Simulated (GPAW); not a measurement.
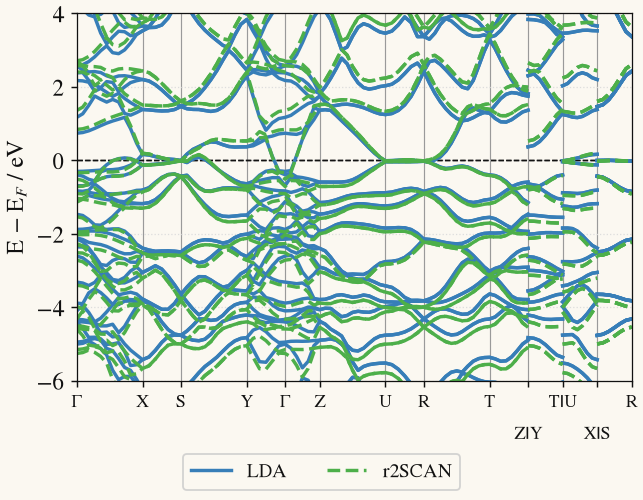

Band structures of RuAs, space group Pnma (No. 62), 8 atoms in the cell (a = 5.73 Å, b = 3.34 Å, c = 6.37 Å, α = 90.00°, β = 90.00°, γ = 90.00°), by two methods on the same cell. Each is counted from its own Fermi level.

**How do the methods compare?**

Both give a metal. Levels within 1 eV of the Fermi level in either run differ by 0.05 eV on average and by 0.20 eV at most (between Y and Γ). Filled levels 1 to 5 eV under it lie 0.14 eV deeper on average in r2SCAN than in LDA.

Settings. LDA: the program's PAW data sets (release 1.2.1) made for this functional, no spin polarisation, no spin-orbit coupling, 3×5×3 k mesh, 600 eV cutoff, Fermi-Dirac smearing of 0.05 eV (GPAW 26.7.0). r2SCAN: GPAW PAW data sets (gpaw-data 1.2.1), no spin polarisation, no spin-orbit coupling, 3×5×3 k mesh, 600 eV cutoff, Fermi-Dirac smearing of 0.05 eV (GPAW 26.7.0).

In reduced coordinates of the cell that was run, X is (0, −0.5, 0), S is (−0.5, −0.5, 0), Y is (−0.5, 0, 0), Z is (0, 0, −0.5), U is (0, −0.5, −0.5), R is (−0.5, −0.5, −0.5) and T is (−0.5, 0, −0.5). The cell is at −8 GPa in LDA and −0 GPa in r2SCAN. The k mesh is coarse, so the values aren't converged. Spin-orbit coupling is left out, which matters for As. The cell is a database's computed one. r2SCAN: the PAW data sets were made with another functional.

Wall times with 8 atoms in the input: LDA band structure, 11 min on one thread of Arm Neoverse V1; r2SCAN band structure, 21 min on one thread of Arm Neoverse V2. The times give a sense of scale, and aren't a controlled comparison. The hosts were shared, so the times are rough.
